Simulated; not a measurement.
NiI2 (space group R-3m, No. 166): coordinates from a relaxation with DFT PBE, scalar-relativistic, plane waves, PAW.

```cif
data_structure
_symmetry_space_group_name_H-M 'P 1'
_symmetry_Int_Tables_number 1
_cell_length_a 3.9649
_cell_length_b 3.9649
_cell_length_c 22.4546
_cell_angle_alpha 90.000
_cell_angle_beta 90.000
_cell_angle_gamma 120.000
_cell_volume 305.70
loop_
_atom_site_label
_atom_site_type_symbol
_atom_site_fract_x
_atom_site_fract_y
_atom_site_fract_z
_atom_site_occupancy
Ni1 Ni 0.00000 0.00000 0.00000 1
I1 I 0.33333 0.66667 0.93279 1
I2 I 0.00000 0.00000 0.73388 1
Ni2 Ni 0.66667 0.33333 0.33333 1
I3 I 0.00000 0.00000 0.26612 1
I4 I 0.66667 0.33333 0.06721 1
Ni3 Ni 0.33333 0.66667 0.66667 1
I5 I 0.66667 0.33333 0.59946 1
I6 I 0.33333 0.66667 0.40054 1
```

Bonds are taken as I–Ni below 3.1 Å. Simplification: prune 0- and 1-connected atoms, fold 2-connected ones into links.

What net does this leave?

The result is a binodal (3,6)-connected, two-periodic (layers) net: I is a 3-connected node; Ni is a 6-connected node, in the ratio 2:1. It is the kgd net, known from the layers of CdI2 (1T type). The layers lie parallel to (001).

| node | links | point symbol | coordination sequence |
| --- | --- | --- | --- |
| I | 3 | 4^3 | 3 12 9 24 15 36 21 48 27 60 |
| Ni | 6 | 4^6.6^6.8^3 | 6 6 18 12 30 18 42 24 54 30 |

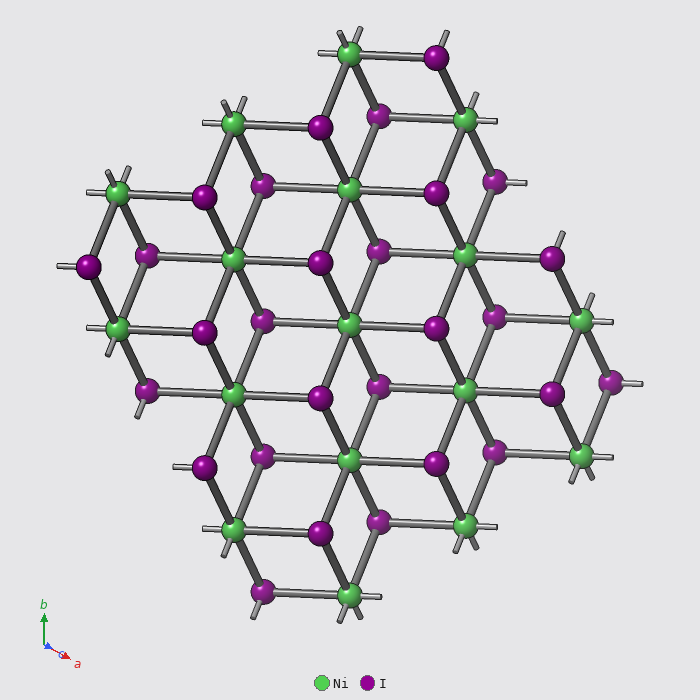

Nodes are coloured by element. One layer is drawn. Edges to nodes outside the piece are drawn as stubs.

The PBE cell relaxation behind this (3 atoms in its input) took 12 min on one thread of Arm Neoverse V1, with a peak memory of 1 GiB. Command: `dft run input.yaml --threads 1 --pin off --max-ram 2560MiB --backend cpu --events-out ev --progress --plain --runs-dir out`. The host was shared, so the time is rough. The program was a development build.
